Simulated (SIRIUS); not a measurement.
# A series of single points on BN

System: BN (P6₃mc, 4 atoms in the cell).
Method: Kohn-Sham DFT of a periodic cell, PBEsol, dojo-sr-pbesol-0.4.1-standard, no spin polarisation (SIRIUS 7.10.0).

The 7 runs differ only in the geometry, by an even scaling of the cell at fixed fractional positions. The structure derives from a Materials Project entry.

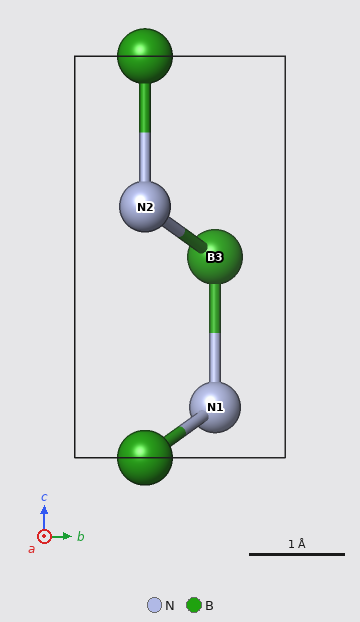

Figure 1. The structure of run 4 (ball-and-stick view of the cell of the calculation, along the a axis; atoms are numbered from 1 in the order of the input). An atom can appear more than once, as a periodic image.

## Input of run 4
```
{
  "control": {
    "processing_unit": "cpu",
    "verbosity": 2,
    "num_bands_to_print": 15,
    "print_forces": true,
    "print_stress": true
  },
  "parameters": {
    "electronic_structure_method": "pseudopotential",
    "xc_functionals": ["XC_GGA_X_PBE_SOL", "XC_GGA_C_PBE_SOL"],
    "gk_cutoff": 9.2,
    "pw_cutoff": 18.4,
    "ngridk": [12, 12, 6],
    "shiftk": [0, 0, 0],
    "smearing": "fermi_dirac",
    "smearing_width": 0.0018374661,
    "num_bands": 15,
    "num_mag_dims": 0,
    "num_dft_iter": 100,
    "energy_tol": 1e-08,
    "density_tol": 1e-06
  },
  "iterative_solver": {
    "type": "davidson",
    "min_tolerance": 1e-09,
    "tolerance_scale": [0.1, 0.25]
  },
  "mixer": {
    "type": "anderson",
    "beta": 0.7,
    "max_history": 8
  },
  "settings": {
    "tol_ne": 1e-10,
    "pseudo_grid_cutoff": 6.5
  },
  "unit_cell": {
    "lattice_vectors": [
      [4.826246386049, 0.0, 0.0],
      [-2.413123193119, 4.179651975235, 0.0],
      [0.0, 0.0, 7.987598318505]
    ],
    "atom_coordinate_units": "lattice",
    "atom_types": ["N", "B"],
    "atom_files": {
      "B": "B.json",
      "N": "N.json"
    },
    "atoms": {
      "N": [
        [0.3333333333, 0.6666666667, 0.125276],
        [0.6666666667, 0.3333333333, 0.625276]
      ],
      "B": [
        [0.3333333333, 0.6666666667, 0.499724],
        [0.6666666667, 0.3333333333, 0.999724]
      ]
    }
  }
}
```

Command:
```bash
upf_to_json B.upf
upf_to_json N.upf
OMP_NUM_THREADS=1 sirius.scf --input=sirius.json --output=out.json --task=0
```

Lattice vectors (Å) and fractional positions of run 4:
```
   2.553940    0.000000    0.000000
  -1.276970    2.211777    0.000000
   0.000000    0.000000    4.226855
N   0.333333  0.666667  0.125276
N   0.666667  0.333333  0.625276
B   0.333333  0.666667  0.499724
B   0.666667  0.333333  0.999724
```

Run 5 differs from it as follows:
```diff
-      [4.826246386049, 0.0, 0.0],
-      [-2.413123193119, 4.179651975235, 0.0],
-      [0.0, 0.0, 7.987598318505]
+      [4.858209214099, 0.0, 0.0],
+      [-2.429104607144, 4.207332596392, 0.0],
+      [0.0, 0.0, 8.040497862218]
```

## Results, with one run withheld

```tsv
run	volume per atom (Å³)	free energy per atom, from the lowest run given (meV)	pressure (GPa)	gap on the mesh (eV)
1	5.611	16.28	20.05	4.94
2	5.730	4.84	10.78	4.97
3	5.850	0.00	2.34	5.01
4	5.969	1.15	−5.33	5.04
5	6.088	?	?	?
6	6.208	19.33	−18.66	5.09
7	6.327	35.42	−24.44	5.11
```

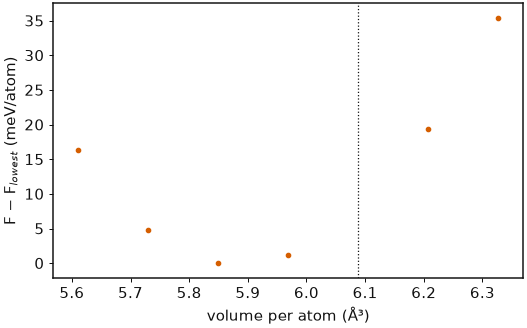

Figure 2. Free energy per atom of the runs given; the dotted line marks run 5.

Fit the runs given and predict run 5.

A cubic polynomial in V^(−2/3) (the Birch–Murnaghan form), fitted to the 6 runs given, misses them by at most 0.02 meV per atom. With x = V^(−2/3) − 0.30488 Å⁻², it reads F = 0.34374 − 644.04 x + 1.6989e+05 x² − 1.0604e+05 x³ (meV per atom). At run 5 it gives 7.71 meV per atom, and the run itself gives 7.76. The slope of the fit gives a pressure −dF/dV of −12.28 GPa there, and the run prints −12.31 GPa. The fit has its minimum at 5.885 Å³ per atom, where V d²F/dV² gives 386 GPa. Cell shape and fractional positions are held, so this is the stiffness under even scaling; the relaxed bulk modulus wasn't computed. The gap on the mesh goes, without turning, from 4.94 eV in run 1 to 5.11 eV in run 7; run 5 has 5.06 eV. These are gaps of this functional on this mesh, which can miss the band edges; they aren't the measured gap.

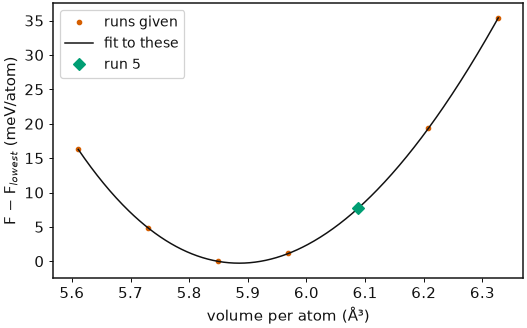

Figure 3. The fit and the withheld run.

## Some lines of the output (run 5)
```
[...]
[find] Total energy                   :     -26.74052640 (Ha),     -53.48105281 (Ry)
[find] Free energy (E-TS)             :     -26.74052640 (Ha),     -53.48105281 (Ry)
[find] band gap (eV)                  :       5.06337318
[find] Efermi                         :       0.50775293
[find] Total energy                   :     -26.74052642 (Ha),     -53.48105285 (Ry)
[find] Free energy (E-TS)             :     -26.74052642 (Ha),     -53.48105285 (Ry)
[find] band gap (eV)                  :       5.06318601
[find] Efermi                         :       0.50775603
[find] Total energy                   :     -26.74052643 (Ha),     -53.48105286 (Ry)
[find] Free energy (E-TS)             :     -26.74052643 (Ha),     -53.48105286 (Ry)
[find] band gap (eV)                  :       5.06313065
[find] Efermi                         :       0.50775682
[find] band gap (eV)                  :       5.06312246
[find] Efermi                         :       0.50347838
```

Timing: 7 timed runs behind this (PBEsol single point; inputs of 4 atoms) took 33 to 39 s of wall time each (median 35 s), on one thread of Arm Neoverse V2. The hosts were shared, so the times are rough.
